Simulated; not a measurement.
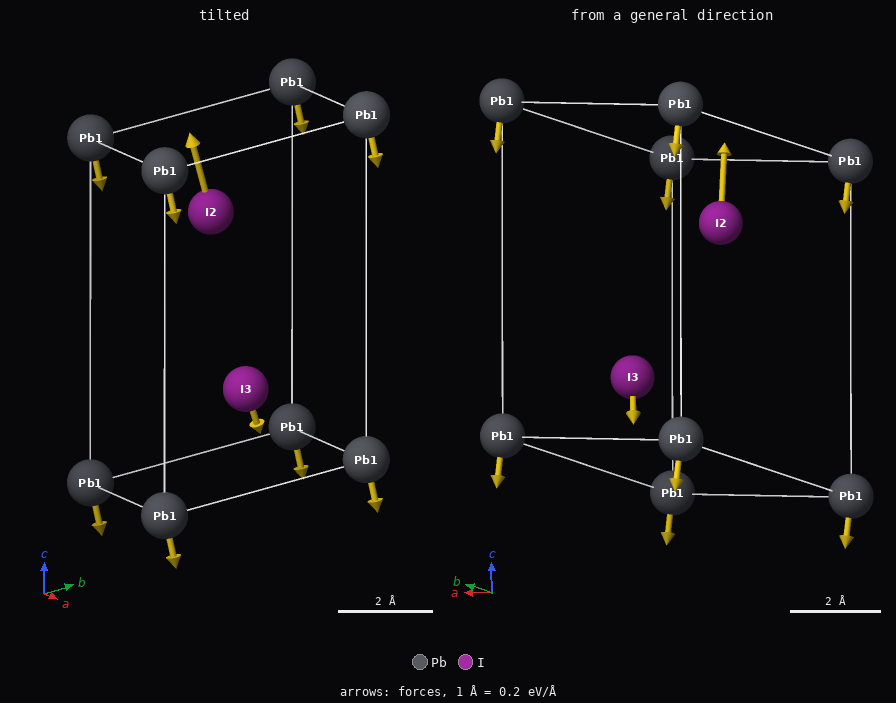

Structure drawing (spheres-only), viewed slightly off an axis and from a general direction. The edges of the cell (the run's own, in a reduced setting) are marked. The arrows are the computed forces on the atoms.

System: PbI$_{2}$. Electronic-structure method: DFT PBEsol, scalar-relativistic, plane waves, PAW. Parameters: plane-wave cutoff 420 eV, k-points about 0.18 Å⁻¹ apart, Gaussian smearing of 0.02 eV, no spin polarisation.

Would an optimiser stop at this geometry?

Answer. No. The atoms still feel forces of up to about 0.28 eV/Å, far above a usual threshold of 0.01 to 0.03 eV/Å.

Which atom feels the largest force?

Answer. I2, about 0.28 eV/Å.

Mean force by element?

Answer. Mean magnitudes: about Pb 0.15 eV/Å, I 0.21 eV/Å.

Provenance: a structure as deposited in the Crystallography Open Database. The cell was then strained or its atoms displaced on purpose. It went into a calculation with the program.

Timing: the PBEsol single point behind this (3 atoms in its input) took 3 min on one thread (processor not recorded). Command: `dft run input.yaml --threads 1 --pin off --max-ram 1331MiB --backend cpu --events-out ev --progress --plain --runs-dir out`. The program was a development build.
